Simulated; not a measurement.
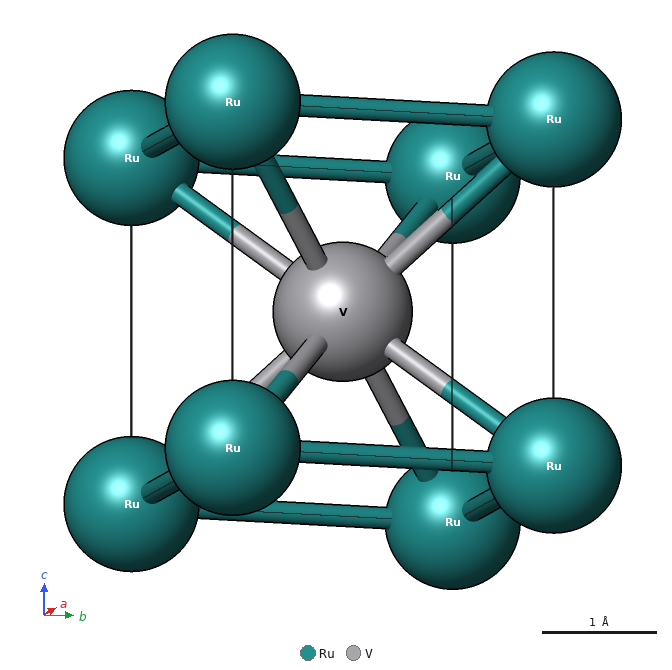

The crystal in a ball-and-stick representation, seen from a general direction. The wireframe shows the conventional unit cell.

Edges and angles: a = 2.96 Å, b = 2.96 Å, c = 3.09 Å, α = 90.00°, β = 90.00°, γ = 90.00°.

> Find the formula by counting the atoms in the cell.

VRu. The cell holds 1 V, 1 Ru, counting shared atoms by their share.

> State the space group and its number.

P4/mmm (No. 123), with Ru on 1a and V on 1d.

The structure was taken from a structure as deposited in the Crystallography Open Database. Earlier steps of the study may have refined or changed the cell and positions. It was run through an electronic-structure code as a DFT input.

The run behind this (4 atoms in its input) took 11 s of wall time on 4 threads of Arm Neoverse V2, with a peak memory of 0.54 GiB. The host was shared, so the time is rough. The program was a development build.
